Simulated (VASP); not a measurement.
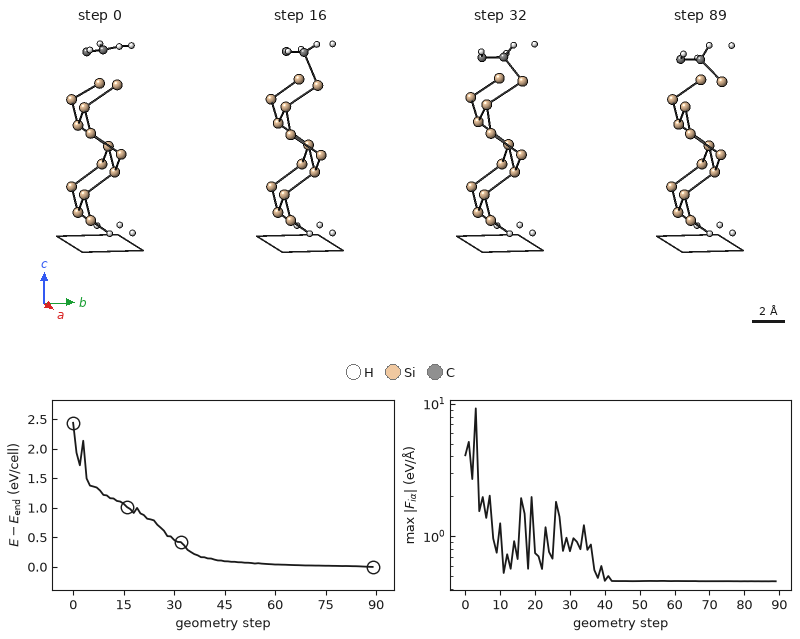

Frames of a relaxation of a slab of composition Si7H4C, marked on the history of the run. The picture is a ball-and-stick view of the cell of the calculation, outlined in the plane, without the vacuum (origin shifted), seen slightly off an axis.

The run lets the atoms move in a fixed cell. 10 atoms are held fixed.

All numbers below come from Kohn-Sham DFT of a periodic cell, RPBE, VASP PAW PBE potentials, recommended in VASP 6.6.1.

The input:
```
ALGO     = Normal         # electronic algorithm
DIPOL    = 0.5 0.5 0.501
EDIFF    = 1E-6           # SCF threshold, eV
EDIFFG   = -0.03          # ionic threshold
ENCUT    = 450            # plane-wave cutoff, eV
GGA      = RP             # functional
IBRION   = 2              # ionic algorithm
IDIPOL   = 3            
ISIF     = 2              # what is computed and relaxed
ISMEAR   = 0              # smearing method
KPAR     = 4            
LASPH    = T              # aspherical terms in the spheres
LCHARG   = F              # write CHGCAR
LDIPOL   = T            
LREAL    = Auto         
LWAVE    = F              # write WAVECAR
NCORE    = 2            
NELM     = 80             # most SCF steps
NSW      = 90             # ionic steps
PREC     = Normal         # precision mode
SIGMA    = 0.05           # smearing width, eV
```

Command:
```bash
cat potpaw_PBE.64/H/POTCAR potpaw_PBE.64/Si/POTCAR potpaw_PBE.64/C/POTCAR > POTCAR
mpirun -np 8 vasp_std > vasp.out
```

### Describe the path.

The relaxation stopped without meeting its thresholds, so the last structure isn't shown to be converged. The largest move is that of an H atom, 0.92 Å at 18° to the normal (−c side). By element the largest moves are H 0.92 Å, C 0.67 Å, Si 0.37 Å. The cell stays as it was. Near-neighbour distances that change, for instance: C–Si 2.891 → 1.942 Å, H–H 0.890 → 1.622 Å, C–Si 2.373 → 1.928 Å, Si–Si 2.549 → 2.840 Å. New near contacts form: C–Si (2.37 → 1.93 Å), C–Si (2.89 → 1.94 Å). Bond angles that change, for instance: H–C–C 120.5° → 104.3°, H–C–C 120.5° → 105.0°, H–C–C 120.5° → 112.0°. Over 89 geometry steps the energy falls by 2.441 eV per cell of the calculation. The largest force component goes from 4.1 to 0.46 eV/Å. From step 0 to 16: H atoms move most (0.36 Å), energy −1.427 eV per cell of the calculation. From step 16 to 32: a C atom moves most (0.47 Å), energy −0.594 eV per cell of the calculation. From step 32 to 89: an H atom moves most (0.63 Å), energy −0.420 eV per cell of the calculation.

| step | E − E(0), meV/atom | largest force component, eV/Å |
| --- | --- | --- |
| 0 | 0.00 | 4.0809 |
| 1 | -21.11 | 5.1540 |
| 2 | -30.00 | 2.6998 |
| 3 | -12.65 | 9.2180 |
| 4 | -39.27 | 1.5435 |
| 5 | -44.31 | 1.9763 |
| 6 | -44.95 | 1.3738 |
| 7 | -45.65 | 2.0236 |
| 8 | -47.80 | 0.9607 |
| 9 | -50.89 | 0.7499 |
| 10 | -51.24 | 1.2522 |
| 14 | -55.58 | 0.9180 |
| 18 | -63.65 | 0.5678 |
| 22 | -67.69 | 0.5656 |
| 27 | -76.19 | 1.4032 |
| 31 | -84.02 | 0.9656 |
| 35 | -91.21 | 0.7885 |
| 39 | -94.88 | 0.5961 |
| 43 | -97.14 | 0.4587 |
| 47 | -98.09 | 0.4580 |
| 52 | -98.76 | 0.4592 |
| 56 | -99.38 | 0.4598 |
| 60 | -100.02 | 0.4589 |
| 64 | -100.26 | 0.4583 |
| 68 | -100.58 | 0.4574 |
| 72 | -100.76 | 0.4574 |
| 77 | -100.95 | 0.4572 |
| 81 | -101.05 | 0.4568 |
| 85 | -101.29 | 0.4566 |
| 89 | -101.70 | 0.4569 |

Timing: the RPBE relaxation behind this (24 atoms in its input) lasted 93 min of wall time on 8 MPI ranks of Intel Xeon Platinum 8259CL (Skylake/Cascade Lake). The host was shared with other jobs, which can slow a run.
